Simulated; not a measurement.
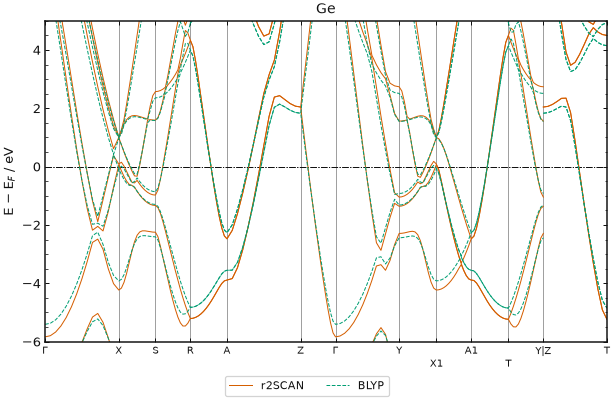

Band structures of Ge, space group Cmcm, close to P6_3/mmc, 2 atoms in the primitive cell (a = 2.99 Å, b = 2.99 Å, c = 4.73 Å, α = 90.00°, β = 90.00°, γ = 120.33°), by two methods on the same cell. Each is counted from its own Fermi level.

Q: How do the methods compare?

A: Both give a metal. Levels within 1 eV of the Fermi level in either run differ by 0.07 eV on average and by 0.23 eV at most (between Γ and Y). Filled levels 1 to 5 eV under it lie 0.20 eV deeper on average in r2SCAN than in BLYP.

Settings. r2SCAN: built-in PAW, no spin polarisation, no spin-orbit coupling, 10×10×6 k mesh, 500 eV cutoff, Fermi-Dirac smearing of 0.05 eV. BLYP: built-in PAW, no spin polarisation, no spin-orbit coupling, 10×10×6 k mesh, 420 eV cutoff, Fermi-Dirac smearing of 0.05 eV.

In reduced coordinates of the cell that was run, X is (0.332, 0.332, 0), S is (0, 0.5, 0), R is (0, 0.5, 0.5), A is (0.332, 0.332, 0.5), Z is (0, 0, 0.5), Y is (−0.5, 0.5, 0), X1 is (−0.332, 0.668, 0), A1 is (−0.332, 0.668, 0.5) and T is (−0.5, 0.5, 0.5). Bands are joined in order of energy. The cell is at 11 GPa in BLYP and 2 GPa in r2SCAN. The PAW data sets were made with another functional. The k mesh is thin for a metal, so its Fermi level is uncertain. This isn't the form of Ge at room conditions, which is diamond.

Wall-clock times with 2 atoms in the input: BLYP band structure, 5 s; r2SCAN band structure, 7.7 s. They ran on 2 threads of Arm Neoverse V1. Launch command: `dft run input.yaml --threads 2 --pin off --max-ram 5632MiB --backend cpu --events-out ev --progress --plain --runs-dir out`. This isn't a like-for-like benchmark. The hosts were shared, so the times are rough. The program was a development build.
